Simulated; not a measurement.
ZnO (space group F-43m, No. 216): the geometry relaxed with DFT PBE, scalar-relativistic, plane waves, PAW.

```cif
data_structure
_symmetry_space_group_name_H-M 'P 1'
_symmetry_Int_Tables_number 1
_cell_length_a 4.6187
_cell_length_b 4.6187
_cell_length_c 4.6187
_cell_angle_alpha 90.000
_cell_angle_beta 90.000
_cell_angle_gamma 90.000
_cell_volume 98.53
loop_
_atom_site_label
_atom_site_type_symbol
_atom_site_fract_x
_atom_site_fract_y
_atom_site_fract_z
_atom_site_occupancy
Zn1 Zn 0.00000 0.00000 0.00000 1
O1 O 0.25000 0.25000 0.75000 1
Zn2 Zn 0.00000 0.50000 0.50000 1
O2 O 0.25000 0.75000 0.25000 1
Zn3 Zn 0.50000 0.00000 0.50000 1
O3 O 0.75000 0.25000 0.25000 1
Zn4 Zn 0.50000 0.50000 0.00000 1
O4 O 0.75000 0.75000 0.75000 1
```

Describe how the polyhedra about Zn are linked (bonds: O–Zn below 2.2 Å).

Zn: ZnO4 tetrahedron, sharing corners with twelve neighbours.

They form a three-dimensional framework of corner-sharing tetrahedra.

Centre to centre across a shared corner: 3.27 Å.

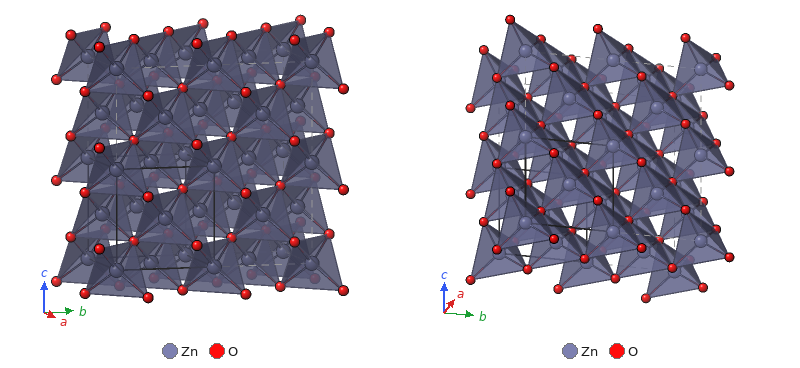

Polyhedra are drawn about Zn (bonds: O–Zn below 2.2 Å); other atoms are plain spheres. Two views of the same piece.

Run time: a run of the PBE cell relaxation behind this (2 atoms in its input) took 2.8 s of wall time on 4 threads of Intel Xeon at 2.3 GHz, with a peak memory of 0.39 GiB. The command was `dft run input.yaml --threads 4 --pin off --max-ram 2560MiB --backend cpu --events-out ev --progress --plain --runs-dir out`. The host was shared with other jobs. The program was a development build.
